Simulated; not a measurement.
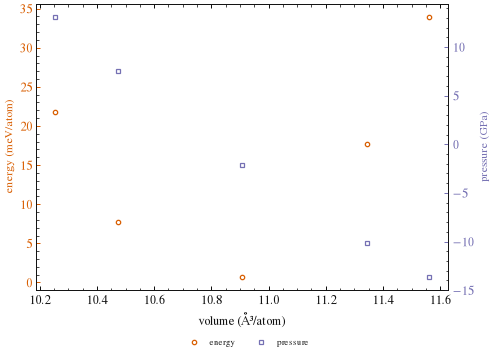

The picture above shows the energy and pressure against volume for C, space group R-3m (No. 166).

Cell as given: a = 8.404 Å, b = 8.404 Å, c = 8.404 Å, α = 16.88°, β = 16.88°, γ = 16.88°; 4 atoms.

Calculation: all-electron LAPW DFT, no spin polarisation; energies at scaled volumes of the given cell, shape and fractions fixed, counted from the fit's minimum, third-order Birch-Murnaghan fit. Level: PBEsol.

- k mesh: 12×12×12
- occupations: Fermi–Dirac
- smearing width: 0.05 eV
- potentials: all electron LAPW, scalar relativistic
- program settings: basis error eV/atom 0.001

The points at volume 10.69 Å³/atom and 11.13 Å³/atom are left out of the plot. What values does the calculation give there?

| volume (Å³/atom) | energy (meV/atom) | pressure (GPa) |
| --- | --- | --- |
| 10.69 | 0.90 | 2.51 |
| 11.13 | 6.45 | −6.32 |

Keep in mind: the atomic fractions, and in a volume scan the shape, are frozen while scaling, which makes layered, chain and framework solids too stiff.

The PBEsol equation of state behind this (4 atoms in its input) took 4.3 min of wall time on 2 threads of Intel Xeon Platinum 8259CL (Skylake/Cascade Lake). The host was shared with other jobs. The program was a development build.
